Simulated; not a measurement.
A structure file:

```cif
data_structure
_symmetry_space_group_name_H-M 'P 1'
_symmetry_Int_Tables_number 1
_cell_length_a 4.5973
_cell_length_b 4.5973
_cell_length_c 6.3122
_cell_angle_alpha 90.000
_cell_angle_beta 90.000
_cell_angle_gamma 90.000
_cell_volume 133.41
loop_
_atom_site_label
_atom_site_type_symbol
_atom_site_fract_x
_atom_site_fract_y
_atom_site_fract_z
_atom_site_occupancy
K1 K 0.00000 0.00000 0.00000 1
Cl1 Cl 0.00000 0.00000 0.50000 1
K2 K 0.50000 0.50000 0.50000 1
Cl2 Cl 0.50000 0.50000 0.00000 1
```

Q: Interpret the file: composition, symmetry and coordination.

A: Its composition is KCl. It is body-centred tetragonal, space group I4/mmm (No. 139). In the cell are 2 K, 2 Cl, which makes 2 formula units. The polyhedra are KCl6 octahedra; they share corners and edges. Around each K lie six Cl in an octahedral arrangement at 3.16 to 3.25 Å. The Cl atoms are each bonded to six K in an octahedral arrangement at 3.16 to 3.25 Å. The bonds build a three-dimensional framework.

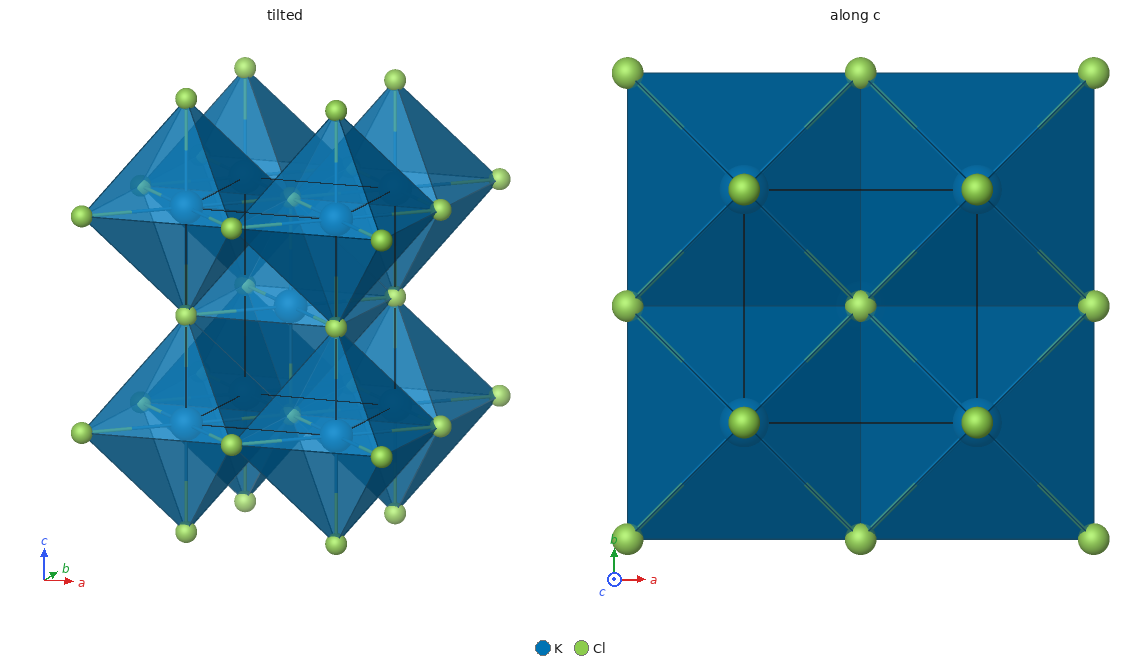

Polyhedral representation of a periodic structure, projected slightly off an axis and along the c axis. The wireframe shows the conventional unit cell. Some atoms of the next cells are drawn as well. Colours: potassium blue, chlorine green.

Provenance: a measured structure from the Crystallography Open Database. The cell was then strained or its atoms displaced on purpose. It was run through an electronic-structure code as a DFT input.

The run behind this (2 atoms in its input) took 5.2 s on one thread of Intel Xeon Platinum 8488C (Sapphire Rapids), with a peak memory of 0.3 GiB. Launch command: `dft run input.yaml --threads 1 --pin off --max-ram 3072MiB --backend cpu --events-out ev --progress --plain --runs-dir out`. The host was shared, and the program was a development build.
